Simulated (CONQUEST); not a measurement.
Run report: MoTe₂, single-point calculation at one volume of an equation of state

The run: single-point calculation at one volume of an equation of state of MoTe₂ (P6₃/mmc, 12 atoms in the cell). Method and program: Kohn-Sham DFT of a periodic cell, LDA, PseudoDojo NC LDA, no spin polarisation (CONQUEST 1.3).

The structure derives from an entry of the Crystallography Open Database. It belongs to a series of runs on one base structure; here: volume scaled by 0.96.

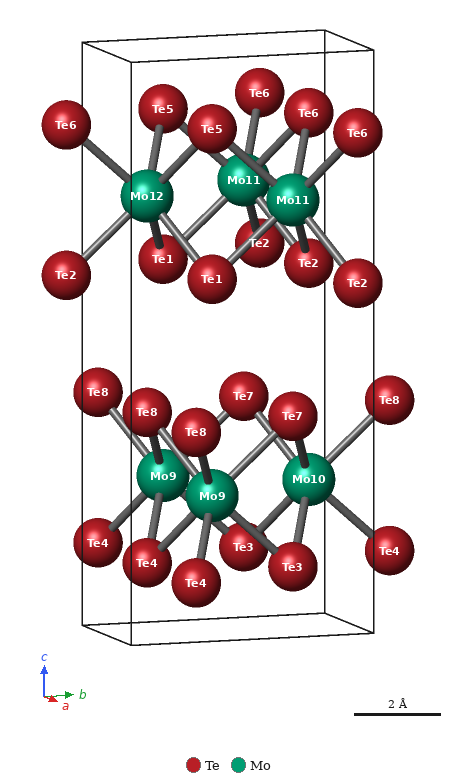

Figure 1. The structure as given in the input (ball-and-stick view of the cell of the calculation, seen slightly off an axis; bonded neighbours outside the cell are drawn too; atoms are numbered from 1 in the order of the input). Near neighbours in the crystal (not all of them lie inside the picture): Te has 3 Mo at 2.68 Å; Mo has 6 Te at 2.68 Å.

### The input
```
IO.Title Te2Mo
IO.Coordinates coords.dat
IO.FractionalAtomicCoords T
IO.Iprint 2
IO.Iprint_init 1
General.NumberOfSpecies 2
General.PseudopotentialType hamann
AtomMove.TypeOfRun static
AtomMove.FullStress T
Grid.PointsAlongX 36
Grid.PointsAlongY 60
Grid.PointsAlongZ 144
DM.SolutionMethod diagon
Diag.MPMesh T
Diag.GammaCentred T
Diag.MPMeshX 4
Diag.MPMeshY 3
Diag.MPMeshZ 1
Diag.kT 0.00183747
minE.SCTolerance 1e-6
SC.MaxIters 100
IO.AtomChargeOutput T
SC.KerkerPreCondition T
SC.KerkerFactor 0.3
SC.LinearMixingFactor 0.3
%block ChemicalSpeciesLabel
1 127.600 Te
2 95.940 Mo
%endblock
```

Hardware: 1 thread of Intel Xeon @ 2.50GHz (Skylake/Cascade Lake), 64 GiB of memory available, shared host.

Run as:
```bash
Conquest
```

### The program's output
```
Simulation cell dimensions:     6.5586 a0 x    11.3598 a0 x    26.0494 a0

      Atomic coordinates (a0)
         Atom         X         Y         Z  Species
            1    0.0000    3.7866   16.1767        1
            2    3.2793    9.4665   16.1767        1
            3    0.0000    7.5732    3.1520        1
            4    3.2793    1.8933    3.1520        1
            5    0.0000    3.7866   22.8974        1
            6    3.2793    9.4665   22.8974        1
            7    0.0000    7.5732    9.8727        1
            8    3.2793    1.8933    9.8727        1
            9    0.0000    3.7866    6.5123        2
           10    3.2793    9.4665    6.5123        2
           11    0.0000    7.5732   19.5370        2
           12    3.2793    1.8933   19.5370        2

         Monkhorst-Pack mesh:   4 x   3 x   1 gamma-centred
        This calculation includes non-local pseudopotentials,
         with a maximum core radius of      7.82413357

    Job title: Te2Mo
    Job to be run: static calculation

    Ground state search:
      Support functions represented with PAO basis
      1:1 PAO to SF mapping
      Non-spin-polarised electrons
      Solving for the K matrix using diagonalisation
      Using Fermi-Dirac smearing

    Integration grid size:     36 x   60 x  144

    Integration grid spacing:  0.182 a0 x 0.189 a0 x 0.181 a0

    Number of species:  2
    --------------------------------------------------------
    |   #  mass (au)  Charge (e)  SF Rad (a0)  NSF  Label  |
    --------------------------------------------------------
    |   1    127.600      16.000        7.195   18  Te     |
    |   2     95.940      14.000        8.141   19  Mo     |
    --------------------------------------------------------
          SCF tolerance:                 0.00000100
          SCF iterations:               100

    LibXC version:  6. 2. 2
    Using the LDA functional Slater exchange
    Using the LDA functional Perdew & Wang

           radial cut-off to be used is taken to be max PAO cut-off radius for this species:    6.869827

           greatest ang. mom. for making density from PAOs:  2

           radial cut-off to be used is taken to be max PAO cut-off radius for this species:    7.824134

           greatest ang. mom. for making density from PAOs:  2
    Minimum blocs/proc is     4860. Maximum blocs/proc is     4860
    set_atom_dens: In set_atomic_density, electrons :     184.000000000000
 matrix_size & matrix_size_padH =          220         220

    Screened ion int: energy:    -847.533611275881 Ha

    new_SC_potl: Starting.  Tolerance:  0.10000E-05

    PulayMixSC: Starting Pulay mixing, A_up =  0.300 A_dn =  0.300
    PulayMixSC: Spin non-polarised calculation.
    PulayMixSC: with Kerker preconditioning, q0 =  0.300
          Harris-Foulkes Energy            :     -1118.587657403993489 Ha
          GroundState Energy (E-(1/2)TS)   :     -1118.587659867951515 Ha
          Free Energy (E-TS)               :     -1118.587662331909314 Ha
          DFT Total Energy                 :     -1118.250668847689667 Ha
          Total number of electrons        :       184.000000000011141
    PulayMixSC: Pulay iteration     1 residual:              0.12914E-02
          Harris-Foulkes Energy            :     -1118.539308792911015 Ha
          GroundState Energy (E-(1/2)TS)   :     -1118.539311283163670 Ha
          Free Energy (E-TS)               :     -1118.539313773416097 Ha
          DFT Total Energy                 :     -1118.401099731137492 Ha
          Total number of electrons        :       184.000054481954265
    PulayMixSC: Pulay iteration     2 residual:              0.90411E-03
          Harris-Foulkes Energy            :     -1118.498612804268078 Ha
          GroundState Energy (E-(1/2)TS)   :     -1118.498615433496525 Ha
          Free Energy (E-TS)               :     -1118.498618062724972 Ha
          DFT Total Energy                 :     -1118.461852198673114 Ha
          Total number of electrons        :       184.000170808889266
    PulayMixSC: Pulay iteration     3 residual:              0.31468E-03
          Harris-Foulkes Energy            :     -1118.492605528782860 Ha
          GroundState Energy (E-(1/2)TS)   :     -1118.492608251547153 Ha
          Free Energy (E-TS)               :     -1118.492610974311674 Ha
          DFT Total Energy                 :     -1118.482548516883753 Ha
          Total number of electrons        :       184.000173508800685
    PulayMixSC: Pulay iteration     4 residual:              0.24456E-03
          Harris-Foulkes Energy            :     -1118.490135551636513 Ha
          GroundState Energy (E-(1/2)TS)   :     -1118.490138295243241 Ha
          Free Energy (E-TS)               :     -1118.490141038849742 Ha
          DFT Total Energy                 :     -1118.477657500500754 Ha
          Total number of electrons        :       184.000203405343683
    PulayMixSC: Pulay iteration     5 residual:              0.11847E-03
          Harris-Foulkes Energy            :     -1118.488527139314783 Ha
          GroundState Energy (E-(1/2)TS)   :     -1118.488529709174827 Ha
          Free Energy (E-TS)               :     -1118.488532279034644 Ha
          DFT Total Energy                 :     -1118.487153918957119 Ha
          Total number of electrons        :       184.000172237843628
    PulayMixSC: Pulay iteration     6 residual:              0.39483E-04
          Harris-Foulkes Energy            :     -1118.488523610344146 Ha
          GroundState Energy (E-(1/2)TS)   :     -1118.488526111178544 Ha
          Free Energy (E-TS)               :     -1118.488528612013170 Ha
          DFT Total Energy                 :     -1118.486309322056059 Ha
          Total number of electrons        :       184.000182454372464
    PulayMixSC: Pulay iteration     7 residual:              0.55978E-04
          Harris-Foulkes Energy            :     -1118.488212747382477 Ha
          GroundState Energy (E-(1/2)TS)   :     -1118.488215106243842 Ha
          Free Energy (E-TS)               :     -1118.488217465105436 Ha
          DFT Total Energy                 :     -1118.488113472575378 Ha
          Total number of electrons        :       184.000184340260944
    PulayMixSC: Pulay iteration     8 residual:              0.13912E-04
          Harris-Foulkes Energy            :     -1118.488203756503935 Ha
          GroundState Energy (E-(1/2)TS)   :     -1118.488206111375575 Ha
          Free Energy (E-TS)               :     -1118.488208466247443 Ha
          DFT Total Energy                 :     -1118.488130081450890 Ha
          Total number of electrons        :       184.000183457129509
    PulayMixSC: Pulay iteration     9 residual:              0.12204E-04
          Harris-Foulkes Energy            :     -1118.488184690188518 Ha
          GroundState Energy (E-(1/2)TS)   :     -1118.488187038264641 Ha
          Free Energy (E-TS)               :     -1118.488189386340991 Ha
          DFT Total Energy                 :     -1118.488170233030132 Ha
          Total number of electrons        :       184.000181442243445
    PulayMixSC: Pulay iteration    10 residual:              0.76376E-05
          Harris-Foulkes Energy            :     -1118.488180395801464 Ha
          GroundState Energy (E-(1/2)TS)   :     -1118.488182738051364 Ha
          Free Energy (E-TS)               :     -1118.488185080301264 Ha
          DFT Total Energy                 :     -1118.488176409820198 Ha
          Total number of electrons        :       184.000182227434266
    PulayMixSC: Pulay iteration    11 residual:              0.48823E-05
          Harris-Foulkes Energy            :     -1118.488179744525041 Ha
          GroundState Energy (E-(1/2)TS)   :     -1118.488182086187408 Ha
          Free Energy (E-TS)               :     -1118.488184427850001 Ha
          DFT Total Energy                 :     -1118.488176625438882 Ha
          Total number of electrons        :       184.000182224459735
    PulayMixSC: Pulay iteration    12 residual:              0.42357E-05
          Harris-Foulkes Energy            :     -1118.488178086744256 Ha
          GroundState Energy (E-(1/2)TS)   :     -1118.488180437293749 Ha
          Free Energy (E-TS)               :     -1118.488182787843243 Ha
          DFT Total Energy                 :     -1118.488177857646861 Ha
          Total number of electrons        :       184.000181138525392
    PulayMixSC: Pulay iteration    13 residual:              0.98829E-06
    PulayMixSC: Reached SCF tolerance of  0.98829E-06 after     13 iterations
      | Number of electrons      =       184.000181
      |* band energy as 2Tr[K.H] =      -202.661477841757090 Ha
      |  screened ion-ion energy =      -847.533611275881071 Ha
      |  Ha correction           =         3.782826683845754 Ha
      |  XC correction           =       -72.075939137114986 Ha
      | GS Energy as E-(1/2)TS   =     -1118.488180437293749 Ha
      | Free Energy as E-TS      =     -1118.488182787843243 Ha
      |* Harris-Foulkes energy   =     -1118.488178086744256 Ha
      |* DFT total energy        =     -1118.488177857646861 Ha
      |  estimated accuracy      =        -0.000000229097395 Ha

    force: Forces on atoms (Ha/a0)
    force:  Atom   X              Y              Z
    force:     1  -0.0000000098  -0.0000400261  -0.0137306253
    force:     2  -0.0000000099  -0.0000400289  -0.0137306253
    force:     3  -0.0000000067   0.0000400256  -0.0137306253
    force:     4  -0.0000000067   0.0000400255  -0.0137306253
    force:     5  -0.0000000098  -0.0000400258   0.0137306253
    force:     6  -0.0000000099  -0.0000400287   0.0137306253
    force:     7  -0.0000000101   0.0000400255   0.0137306253
    force:     8  -0.0000000101   0.0000400255   0.0137306253
    force:     9  -0.0000000045  -0.0000307743   0.0000000000
    force:    10  -0.0000000045  -0.0000307770  -0.0000000000
    force:    11  -0.0000000041   0.0000307734  -0.0000000000
    force:    12  -0.0000000041   0.0000307733   0.0000000000

    force: Maximum force :        0.01373063(Ha/a0) on atom         4 in z direction
    force: Force Residual:        0.01121107 Ha/a0
    force: Total stress:         -3.85470142    -0.00000008     0.00000003 GPa
                            -0.00000104    -4.18248194     0.00000001
                            -0.00000000    -0.00000000    -5.82508407
    force: Average pressure:      4.62075581 GPa

    force: Finished force
    get_E_and_F: Change in energy during last step of electronic optimisation:  0.16578E-05

    BIBLIOGRAPHY: Please consider citing the following references in the conquest.bib file

    CONQUEST:         Bowler2002pt, Miyazaki2004, Nakata2020
    Basis:            Bowler2019
    DM:               Bowler:2006xr
    Pseudopotentials: Hamann2013, Bowler2019
    XC references from LibXC:
      P. A. M. Dirac.,  Math. Proc. Cambridge Philos. Soc. 26, 376 (1930)
```

### File coords.dat
```
    6.5585797281     0.0000000000     0.0000000000
    0.0000000000    11.3597933141     0.0000000000
    0.0000000000     0.0000000000    26.0493916455
12
  0.0000000000   0.3333333330   0.6210000000 1 T T T
  0.5000000000   0.8333333330   0.6210000000 1 T T T
  0.0000000000   0.6666666670   0.1210000000 1 T T T
  0.5000000000   0.1666666670   0.1210000000 1 T T T
  0.0000000000   0.3333333330   0.8790000000 1 T T T
  0.5000000000   0.8333333330   0.8790000000 1 T T T
  0.0000000000   0.6666666670   0.3790000000 1 T T T
  0.5000000000   0.1666666670   0.3790000000 1 T T T
  0.0000000000   0.3333333330   0.2500000000 2 T T T
  0.5000000000   0.8333333330   0.2500000000 2 T T T
  0.0000000000   0.6666666670   0.7500000000 2 T T T
  0.5000000000   0.1666666670   0.7500000000 2 T T T
```

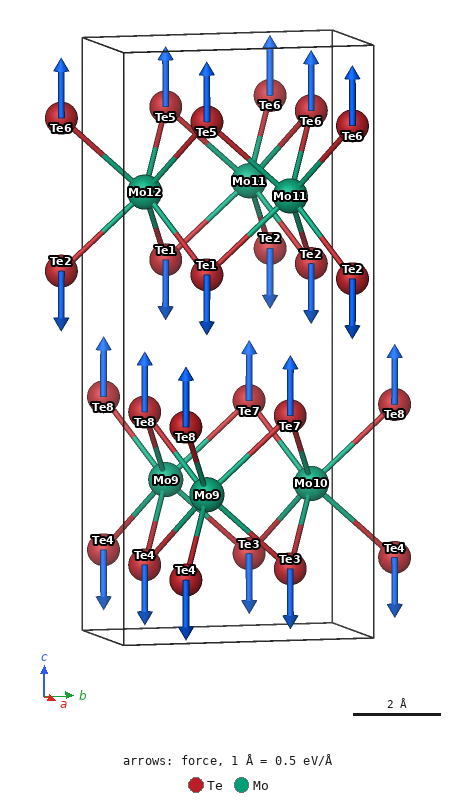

Figure 2. Forces on the atoms as blue arrows (ball-and-stick view of the cell of the calculation, seen slightly off an axis; bonded neighbours outside the cell are drawn too; atoms are numbered from 1 in the order of the input); the smallest are left out. The largest act on all 8 Te atoms (0.71 eV/Å). The geometry is not a stationary point of this energy.

### Key numbers

| quantity | value |
| --- | --- |
| outcome | converged |
| space group (tolerance 0.01 Å) | P6₃/mmc (194) |
| electrons treated | 184 |
| free energy | −30435.6140 eV |
| Fermi energy | −4.575 eV |
| gap on the k-point mesh | 0.77 eV |
| pressure | 4.62 GPa |
| largest force (length of the vector) | 0.706 eV/Å |
| wall time | 3.7 min |
| peak memory | 2.4 GiB |
